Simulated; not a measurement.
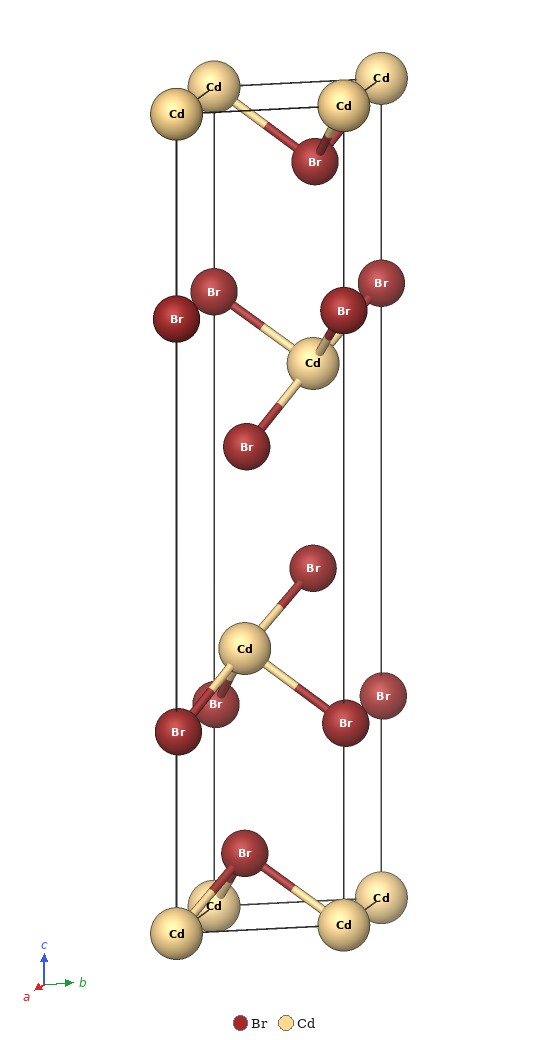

Structure drawing (ball-and-stick), viewed slightly off an axis. Thin lines show the drawn cell (a repeat of the simulation cell), with boundary atoms drawn in all their periodic places.

Edges and angles: a = 3.95 Å, b = 3.95 Å, c = 18.67 Å, α = 90.00°, β = 90.00°, γ = 120.00°.

Treated as bonds: Br–Cd up to 3.43 Å (cut-off distances).

> What is the chemical formula?

CdBr₂. The cell holds 3 Cd, 6 Br, counting shared atoms by their share.

> To which atoms is each Br bonded?

Three Cd in a trigonal pyramidal arrangement at about 2.7 to 3.0 Å.

> How do the bonded atoms link up through the crystal?

The contacts within bonding distance build CdBr2 layers parallel to (001).

> What is the undistorted parent?

It is a distorted form of a rhombohedral (trigonal R) structure, space group R-3m (No. 166) within 0.45 Å: cadmium chloride (CdCl₂) type.

The structure was taken from a structure as deposited in the Crystallography Open Database. The cell was then strained or its atoms displaced on purpose. The program was used for an electronic-structure calculation on it.

Time and hardware: the r2SCAN single point behind this (3 atoms in its input) took 57 s (wall time) on one thread of Arm Neoverse V1, with a peak memory of 0.57 GiB. Command: `dft run input.yaml --threads 1 --pin off --max-ram 2560MiB --backend cpu --events-out ev --progress --plain --runs-dir out`. The host was shared, so the time is rough. The program was a development build.
